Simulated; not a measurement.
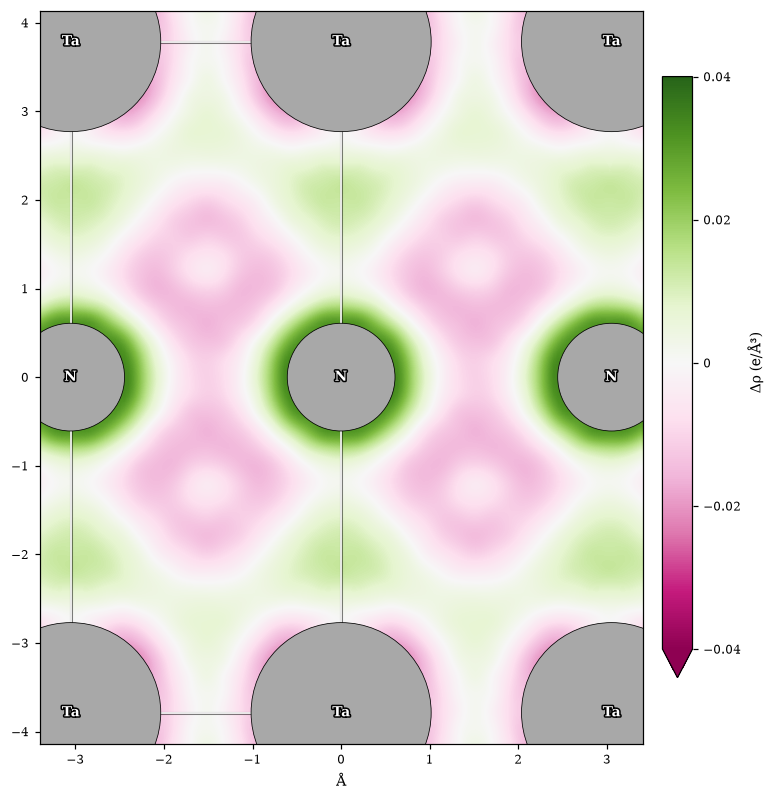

Ta$_{3}$N. Difference of the valence pseudo-densities of two functionals at the same geometry, on the (010) plane of the calculation cell: r2SCAN less LDA.

Space group P-3m1; a cell that goes back to a database of computed crystals (as listed there, or changed since), not necessarily the ambient phase.

Both computed with an electronic-structure code (plane waves, PAW), on the same k-point mesh. Grey discs cover the atomic cores.

```
CELL_PARAMETERS angstrom
3.05231 0.00000 0.00000
-1.52615 2.64337 0.00000
0.00000 0.00000 7.57397
ATOMIC_POSITIONS crystal
Ta 0.66667 0.33333 0.82607
Ta 0.33333 0.66667 0.17393
Ta 0.00000 0.00000 0.50000
N 0.00000 0.00000 0.00000
```

Q: What does the difference map show?

A: Against LDA, r2SCAN gives less density around Ta (−0.009 e/Å³ on average at 1.2 Å from the nucleus) and more density around N (+0.022 e/Å³ on average at 0.8 Å from the nucleus).

Wall-clock times with 4 atoms in the input: LDA single point, 1.7 s; r2SCAN single point, 3.1 s. They ran on 2 threads of Intel Xeon 6975P-C (Granite Rapids). The times give a sense of scale, and aren't a controlled comparison. The hosts were shared with other jobs. The program was a development build.
